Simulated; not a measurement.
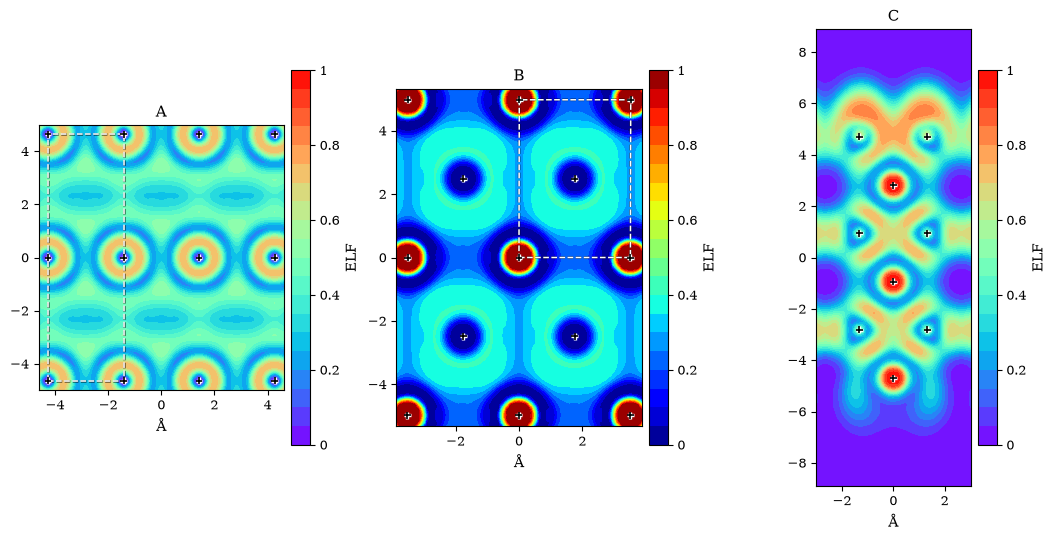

The electron localisation function of 3 systems, each on a plane through atoms (crosses mark nuclei in the plane).

Computed with DFT PBEsol, scalar-relativistic, plane waves, PAW.

System 1: Ta, the (100) plane of the calculation cell. Space group Im-3m.

```cif
data_structure
_symmetry_space_group_name_H-M 'P 1'
_symmetry_Int_Tables_number 1
_cell_length_a 2.8410
_cell_length_b 2.8410
_cell_length_c 9.2787
_cell_angle_alpha 90.000
_cell_angle_beta 90.000
_cell_angle_gamma 109.471
_cell_volume 70.61
loop_
_atom_site_label
_atom_site_type_symbol
_atom_site_fract_x
_atom_site_fract_y
_atom_site_fract_z
_atom_site_occupancy
Ta1 Ta 0.00000 0.00000 0.00000 1
Ta2 Ta 0.50000 0.50000 0.25000 1
Ta3 Ta 0.00000 0.00000 0.50000 1
Ta4 Ta 0.50000 0.50000 0.75000 1
```

System 2: CoSi2 (slab), the (100) plane of the calculation cell, a cut from vacuum to vacuum. Not relaxed (largest force component 0.4 eV/Å); computed without spin polarisation.

System 3: LiPb, the (101) plane of the conventional cell. Space group Pm-3m; computed without spin polarisation.

```
Li Pb
1.0
     2.48351   -1.43385   -2.03196
     0.00000    2.86771   -2.03196
     2.48351    1.43385    2.03196
Li Pb
1 1
Cartesian
  2.4835 1.4339 -1.0160
  0.0000 0.0000 0.0000
```

### Which map belongs to which system?

Panel A is system 1, Ta: the plane holds Ta. Ta–Ta (2.84 Å): the ELF is about 0.30 at the midpoint; no shared electron pair shows on this line. Panel B is system 3, LiPb: the plane holds Li and Pb. Li–Pb (3.05 Å): the ELF is about 0.40 at the midpoint. Panel C is system 2, CoSi2: the plane holds Co and Si. Co–Si (2.30 Å): the ELF peaks at about 0.70 in the valence shell of Si, 0.9 Å from its nucleus, and is about 0.50 at the midpoint.

Wall time of the runs: PBEsol cell relaxation (2 atoms), 29 s on one thread; PBEsol single point (2 runs, 4 to 18 atoms), 29 s to 1.9 min each on 2 threads. They ran on Arm Neoverse V1 or Arm Neoverse V2. Launch command of the longest: `dft run input.yaml --threads 2 --pin off --max-ram 5120MiB --backend cpu --events-out ev --progress --plain --runs-dir out`. This isn't a like-for-like benchmark. The hosts were shared, and the program was a development build.
